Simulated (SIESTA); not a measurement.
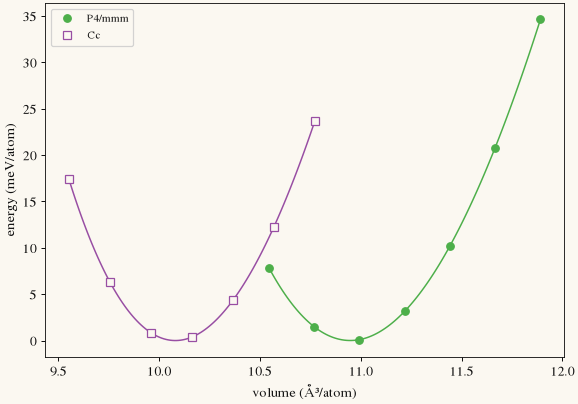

Figure. Energy against volume, with one curve for each structure, for CuO. Each energy curve has its own zero, so the curves don't rank the structures.

Settings that differ: P4/mmm: k mesh 7×7×7; Cc: k mesh 10×10×5.

The fitted equilibrium volumes, smallest first, are Cc 10.081, P4/mmm 10.948 Å³/atom. The fitted bulk moduli, smallest first, are P4/mmm 158.4, Cc 181.8 GPa.

Computed with SIESTA 5.4.2: DFT in numerical atomic orbitals with pseudopotentials, no spin polarisation; energies at scaled volumes of the given cell, shape and fractions fixed, counted from the fit's minimum, third-order Birch-Murnaghan fit. Level: PBEsol.

```tsv
setting	value
occupations	Fermi–Dirac
smearing width	0.05 eV
potentials	PseudoDojo 0.4 standard, converted to PSML, two zetas on semicore shells
```

Keep in mind: mulliken charges mean little with such far-reaching orbitals; short basis over semicore shells; the atomic fractions, and in a volume scan the shape, are frozen while scaling, which makes layered, chain and framework solids too stiff.

Timing: of two timed runs behind this (PBEsol equation of state; inputs of 4 to 6 atoms), the shorter took 10 min of wall time and the longer 12 min, on one thread of AMD EPYC 7R43 (Zen 3) or Intel Xeon Platinum 8259CL (Skylake/Cascade Lake). The hosts were shared with other jobs.
